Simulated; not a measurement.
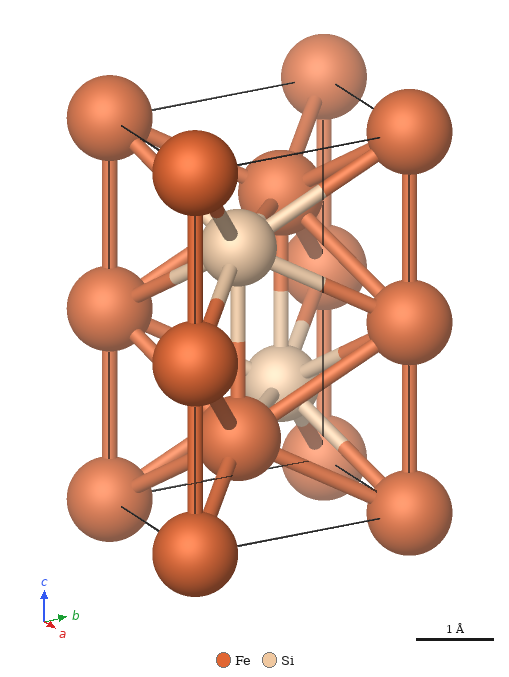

An orthographic ball-and-stick view of the structure, slightly off an axis. The parallelepiped is the conventional unit cell. Cell: a = 4.052 Å, b = 4.052 Å, c = 5.085 Å, α = 90.00°, β = 90.00°, γ = 120.00°.

What structure is drawn here?

- The structure is one of Fe2Si.
- Space group P-3m1 (No. 164), lattice primitive hexagonal.
- Atoms per cell: 6 (4 Fe, 2 Si).
- Si is linked to eleven Fe at about 2.4 to 2.7 Å. Fe takes three kinds of site: 1a with eight Fe and six Si (about 2.5 to 2.6 Å to Fe, 2.7 Å to Si); 1b with eight Fe and six Si (about 2.5 to 2.7 Å to Fe, 2.6 Å to Si); 2d with six Fe and five Si (about 2.6 to 2.7 Å to Fe, 2.4 to 2.5 Å to Si).
- The bonds build a three-dimensional framework.

The structure comes from a structure as deposited in the Crystallography Open Database. Earlier steps of the study, as a rule a relaxation of our own, may have changed the cell and positions, so they can lie some per cent off the listed ones. The program was used for an electronic-structure calculation on it.

At this level of theory the run's own cell isn't at rest (stretched, at -12 GPa), so its distances can differ from those at equilibrium, the more so the softer the solid.

Timing: a run of the PBE single point behind this (6 atoms in its input) took 46 s of wall time on one thread of Intel Xeon at 2.5 GHz (Skylake/Cascade Lake), with a peak memory of 0.45 GiB. Command: `dft run input.yaml --threads 1 --pin off --max-ram 2560MiB --backend cpu --events-out ev --progress --plain --runs-dir out`. The host was shared with other jobs. The program was a development build.
